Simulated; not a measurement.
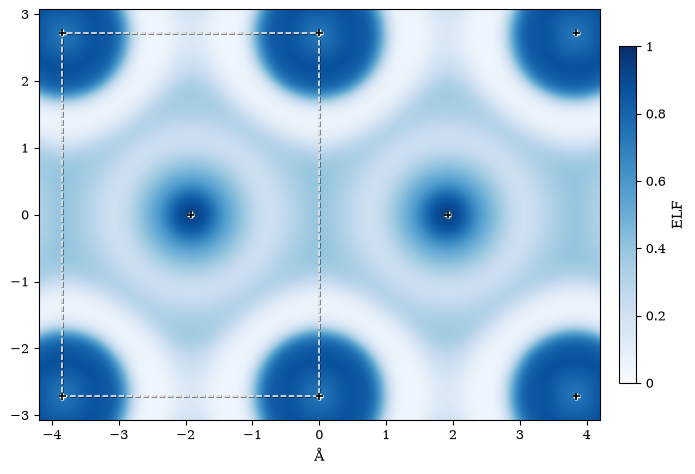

The electron localisation function on a plane through atoms (crosses mark nuclei in the plane).

All numbers below come from DFT PBE, scalar-relativistic, plane waves, PAW.

Candidates:
A. Sr, a = 4.27 Å, b = 4.27 Å, c = 7.01 Å, α = 90.00°, β = 90.00°, γ = 120.00°. Space group P6₃/mmc.
B. CaCd, a = 3.85 Å, b = 3.85 Å, c = 3.85 Å, α = 90.00°, β = 90.00°, γ = 90.00°. Space group Pm-3m; a structure from a database of computed crystals, not necessarily the ambient phase; changed on purpose from its base cell (strained and moved within a subgroup, then relaxed).
C. MgSe, a = 5.51 Å, b = 5.51 Å, c = 5.51 Å, α = 90.00°, β = 90.00°, γ = 90.00°. Space group Fm-3m; a cell that goes back to a database of computed crystals (as listed there, or changed since), not necessarily the ambient phase.

Which system is this?

Answer. Candidate B: CaCd on the (011) plane of the conventional cell, which holds Ca and Cd. Ca–Cd (3.33 Å): the ELF is about 0.25 at the midpoint; no shared electron pair shows on this line.

Timing: 3 timed runs behind this (PBE cell relaxation; inputs of 2 atoms) took 10 to 52 s of wall time each, on one thread of Arm Neoverse N1. Launch command: `dft run input.yaml --threads 1 --pin off --max-ram 1331MiB --backend cpu --events-out ev --progress --plain --runs-dir out`. The hosts were shared with other jobs. The program was a development build.
